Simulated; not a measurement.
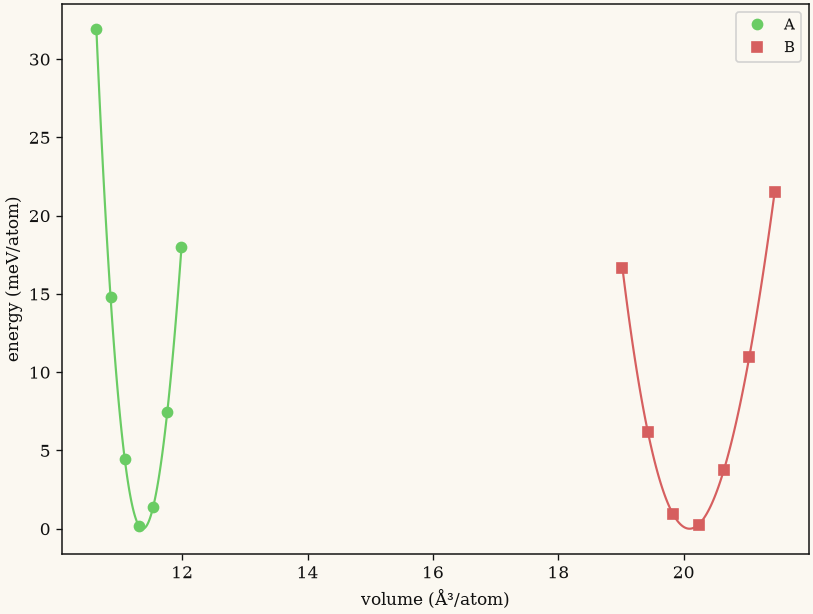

The figure compares two calculations of the energy against volume, each curve from its own zero. The first is for GaN, space group P6_3mc (No. 186).

The cell holds 4 atoms.

How it was computed, with an electronic-structure code: all-electron LAPW DFT, no spin polarisation; energies at scaled volumes of the given cell, shape and fractions fixed, counted from the fit's minimum, third-order Birch-Murnaghan fit. Level: PBEsol.

- k mesh: 10×10×5
- occupations: Fermi–Dirac
- smearing width: 0.05 eV
- potentials: all electron LAPW, scalar relativistic
- program settings: basis error eV/atom 0.001

In the second, N is replaced by P on all its sites, which gives GaP in the same structure. The second calculation uses k mesh 8×8×4.

Which of A and B is the second calculation, and what did the change do?

Answer. B. The equilibrium volume rises from 11.37 to 20.09 Å³/atom (+77 %) and the bulk modulus falls from 189 to 85 GPa (−55 %).

For both, limits of the calculation: the atomic fractions, and in a volume scan the shape, are frozen while scaling, which makes layered, chain and framework solids too stiff.

V0 and the bulk modulus come from third-order Birch–Murnaghan fits.

Of two timed runs behind this (PBEsol equation of state; inputs of 4 atoms), the shorter needed 2.2 min of wall time and the longer 5.4 min, on 2 threads of AMD EPYC 7R13 (Zen 3) or AMD EPYC 7R43 (Zen 3). The hosts were shared with other jobs. The program was a development build.
